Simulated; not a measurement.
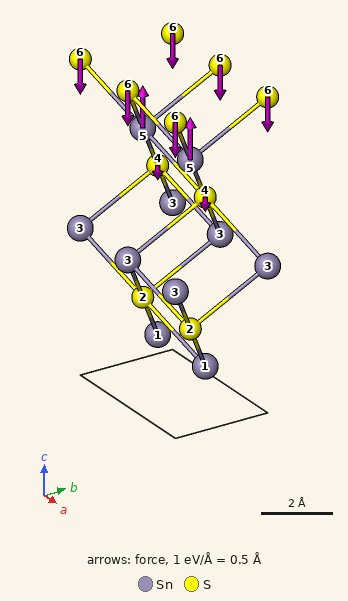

Starting geometry of a slab of composition SnS with the computed forces as purple arrows. A ball-and-stick model of the 2 × 1 repeat of the cell, outlined in the plane, without the vacuum, seen slightly off an axis.

3 atoms are held fixed.

The calculation used an electronic-structure code, DFT PBEsol, scalar-relativistic, plane waves, PAW; settings changed.

The input:
```yaml
crystal:
  lattice:
    - [4.0583734766, 0.0, 0.0]
    - [-2.0291867383, 3.5146545288, 0.0]
    - [0.0, 0.0, 25.2841201694]
  atoms:
    - { symbol: Sn, position: [0.3333333333, 0.6666666667, 0.3361793862] }
    - { symbol: S, position: [0.6666666667, 0.3333333333, 0.4017076317] }
    - { symbol: Sn, position: [0.0, 0.0, 0.4672358772] }
    - { symbol: S, position: [0.3333333333, 0.6666666667, 0.5327641228] }
    - { symbol: Sn, position: [0.6666666667, 0.3333333333, 0.5982923683] }
    - { symbol: S, position: [0.0, 0.0, 0.6638206138] }
basis:
  ecutwfc: 420
  xc_grid: 1
kpoints:
  mp_grid: { grid: [9, 9, 1] }
hamiltonian:
  xc: pbesol
scf:
  occupations: { method: cold, width: 0.005 }
  algorithm: direct_min
output:
  forces: true
  eigenvalues: true
relax:
  adjacent_minimum: "off"
  f_tol: 0.03
  max_steps: 70
  constraints: [{ sites: [0, 1, 2] }]
efield:
  axis: 3
  dipole_correction: true
  ramp_width: 0.04
```

Command:
```bash
dft run input.yaml --threads 2 --pin off --max-ram 5120MiB --backend cpu --events-out ev --progress --plain --runs-dir out
```

Is this structure relaxed? If not, where do the atoms go?

Answer. It isn't relaxed: the largest force vector, on Sn5, is 2.53 eV/Å. The final displacements follow the starting forces only in part (cosine between the two patterns 0.81). After 4 geometry steps the energy has fallen by 0.600 eV per cell of the calculation. Largest force component left free by the constraints: 2.5 eV/Å at the start, 0.017 eV/Å at the end. S6 moves most: 0.30 Å along the normal (−c). By element the largest moves are S 0.30 Å, Sn 0.11 Å. The cell doesn't change. Among the contacts that change: S4–Sn5 2.870 → 3.107 Å, Sn5–S6 2.870 → 2.653 Å, Sn3–S4 2.870 → 2.721 Å. Bond angles that change, for instance: Sn5–S6–Sn5 90.0° → 99.8°, S6–Sn5–S6 90.0° → 99.8°, Sn3–S4–Sn3 90.0° → 96.4°. The run took 85 s on 2 threads of Arm Neoverse V2 (shared host), peak memory 0.64 GiB.
